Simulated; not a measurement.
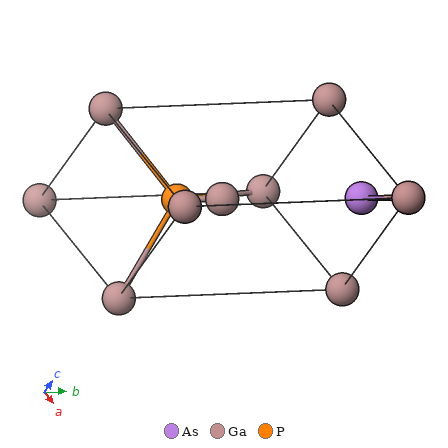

System: Ga₂AsP, space group R3m (No. 160). The picture shows the cell.

The given structure:
```xyz
4
Lattice="1.9651 1.1346 6.4173 -1.9651 1.1346 6.4173 0.0000 -2.2691 6.4173" Properties=species:S:1:pos:R:3 pbc="T T T"
As    0.0000    0.0000   16.8466
Ga    0.0000    0.0000    9.5779
Ga    0.0000    0.0000    0.0471
P     0.0000    0.0000    7.2190
```

Method: plane-wave DFT, no spin polarisation; elastic constants in Voigt order on the axes of the given cell. Level: PBE with D3(BJ).

k mesh 6×6×6; occupations fixed; potentials built-in PAW; wave cutoff 420 eV; density cutoff 1680 eV; program settings xc grid level 2, xc grid task forces.

What does the calculation give for the Young's modulus as a function of direction in the xy, xz and yz planes?

Over all directions E runs from 86 to 145 GPa, a ratio of 1.68. E is 124 GPa along x, 124 GPa along y and 145 GPa along z, and 91 GPa along the body diagonal x + y + z. The Hill averages are K = 76 GPa and G = 48 GPa; K/G = 1.59.

Stiffness matrix C (GPa), Voigt order:
```csv
,xx,yy,zz,yz,xz,xy
xx,147.6,44.4,35.0,-13.0,0.0,0.0
yy,44.4,147.6,35.0,13.0,0.0,0.0
zz,35.0,35.0,157.7,0.0,0.0,0.0
yz,-13.0,13.0,0.0,42.0,0.0,0.0
xz,0.0,0.0,0.0,0.0,42.0,-13.0
xy,0.0,0.0,0.0,0.0,-13.0,51.6
```

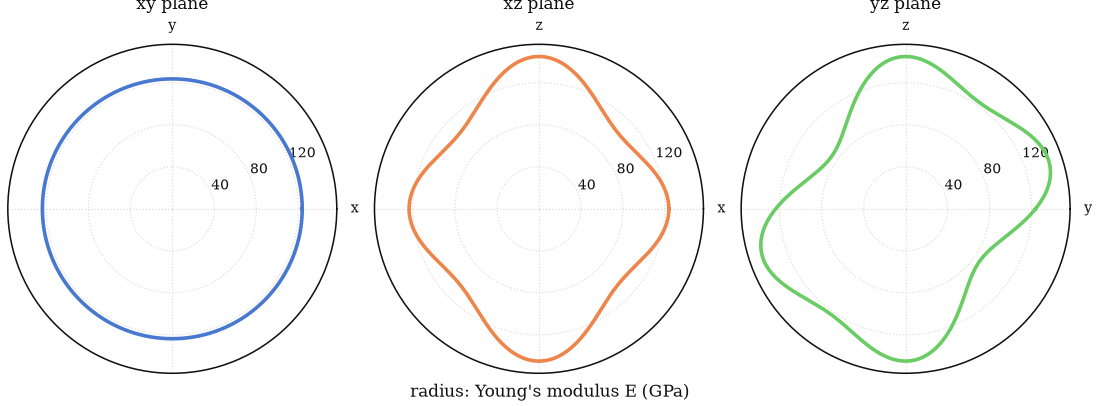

A run of the PBE+D3(BJ) elastic-constant calculation behind this (4 atoms in its input) needed 98 s of wall time on 2 threads of Intel Xeon 6975P-C (Granite Rapids), with a peak memory of 0.58 GiB. Command: `dft run input.yaml --threads 2 --pin off --max-ram 5632MiB --backend cpu --events-out ev --progress --plain --runs-dir out`. The host was shared, and the program was a development build.
